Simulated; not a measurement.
System: Sn, space group I4/mmm (No. 139).

Structure:
```xyz
1
Lattice="-1.7405 1.7405 2.3093 1.7405 -1.7405 2.3093 1.7405 1.7405 -2.3093" Properties=species:S:1:pos:R:3 pbc="T T T"
Sn    0.0000    0.0000    0.0000
```

Computed with an electronic-structure code: third-order Birch-Murnaghan fit to density functional energies at scaled volumes of the given relaxed cell, shape and atoms relaxed at each volume (as far as symmetry leaves them free); energies count from the fitted minimum; plane waves with PAW datasets, Γ-centred k mesh. Level: PBE, no spin polarisation.

| setting | value |
| --- | --- |
| wave cutoff | 420 eV |
| k mesh | 18×18×18 |
| occupations | Gaussian |
| smearing width | 0.1 eV |

Predict the energy above the minimum and pressure against volume. The volume takes the values 24.626, 25.466, 26.305, 27.145, 27.984, 28.824, 29.663, 30.783 Å³/atom.

A third-order Birch–Murnaghan fit gives V0 = 27.97 Å³/atom, B0 = 47.1 GPa and B′ = 4.8. The energy above the minimum is 75.3 meV/atom at volume 24.626 Å³/atom and 34.4 meV/atom at 30.783 Å³/atom; the lowest computed point is at volume 27.984 Å³/atom (−0.1 meV/atom), and no other minimum shows. The pressure falls from 8.11 GPa at volume 24.626 Å³/atom to −3.56 GPa at 30.783 Å³/atom, and changes sign near 28.0 Å³/atom. The solid is metallic at every point.

```csv
volume (Å³/atom),energy above the minimum (meV/atom),pressure (GPa)
24.626,75.3,8.11
25.466,39.8,5.56
26.305,16.5,3.38
27.145,3.7,1.53
27.984,-0.1,-0.02
28.824,3.6,-1.31
29.663,13.5,-2.39
30.783,34.4,-3.56
```

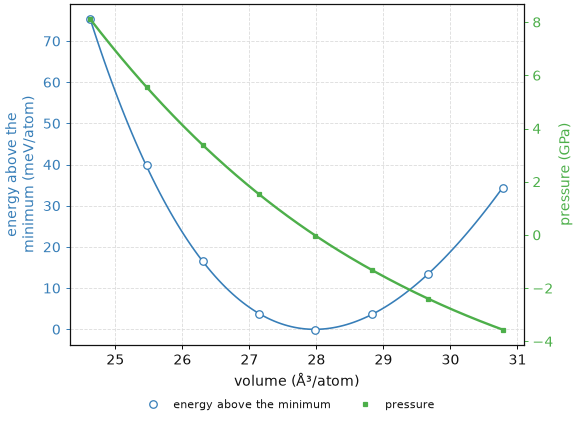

Caveats: state may not be the lowest.

Wall time of the runs, where recorded: PBE fixed-volume relaxation (7 runs), 15 to 58 s each; PBE cell relaxation, 95 s. They ran on one thread of Arm Neoverse V2. Launch command: `dft run input.yaml --threads 1 --pin off --max-ram 2560MiB --backend cpu --events-out ev --progress --plain --runs-dir out`. This isn't a like-for-like benchmark. The hosts were shared, so the times are rough. The program was a development build.
